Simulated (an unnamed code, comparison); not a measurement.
System: NaLi₂PO₄ (orthorhombic), space group Pnma (No. 62).

Method: density functional and related methods for the ideal system with static nuclei, beside a published experiment (unnamed code).

- method: LDA
- wave cutoff: 420 eV
- k mesh: 4x4x6

The measurement: powder XRD reference data; powder.

Predict the comparison of calculated and measured values of the lattice constant. The cases: b; a; c.

The mean deviation, computed less measured, is −0.138 Å and the mean absolute deviation 0.138 Å; every computed value is too low. The largest miss is that of a: 9.776 computed against 9.976 Å measured. The values, computed (measured): b 6.783 (6.884); a 9.776 (9.976); c 4.815 (4.927).

| value | computed lattice constant (Å) | measured |
| --- | --- | --- |
| b | 6.783 | 6.884 |
| a | 9.776 | 9.976 |
| c | 4.815 | 4.927 |

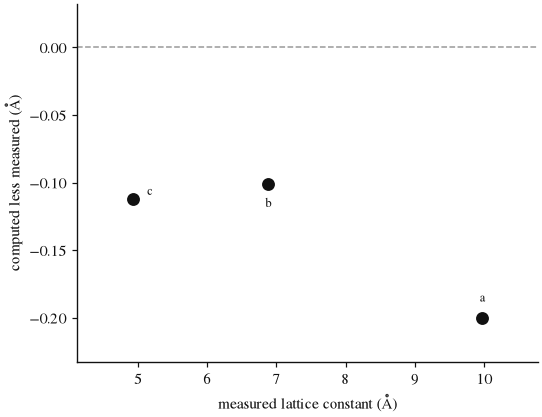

The deviations are plotted against the measured values.

Note: measured value quoted from an earlier experiment; about the measurement of b: literature value from powder diffraction file 80-2110, not the samples of this work; same lattice constant, normal to the mirror plane; Pmnb a is Pnma b, room-temperature reference against static cell; about the measurement of a: literature value from powder diffraction file 80-2110, not the samples of this work; same lattice constant, the longest axis; Pmnb b is Pnma a, reference pattern against static cell; about the measurement of c: literature value from powder diffraction file 80-2110, not the samples of this work; same lattice constant, the shortest axis, c in both settings; reference pattern against static cell.

Notes kept with the whole set of runs made for this paper; some concern runs or levels that aren't shown here:
- Plain PBE (with or without D3, U or spin-orbit coupling) is not among the levels shown.
- r2SCAN is not among the levels shown.

Timing: 4 of the runs behind this (unnamed code; inputs of 32 atoms) took 16 s to 6.3 min of wall time each, on 8 threads of Intel Xeon at 2.5 GHz (Skylake/Cascade Lake). Among them: LDA single point, 17 s; LDA cell relaxation, 6.3 min. Launch command: `dft run input.yaml --threads 8 --pin off --max-ram 22528MiB --backend cpu --events-out ev --progress --plain --runs-dir out`. Each time covers all that its run computed. The hosts were shared, so the times are rough. The unnamed code was a development build.
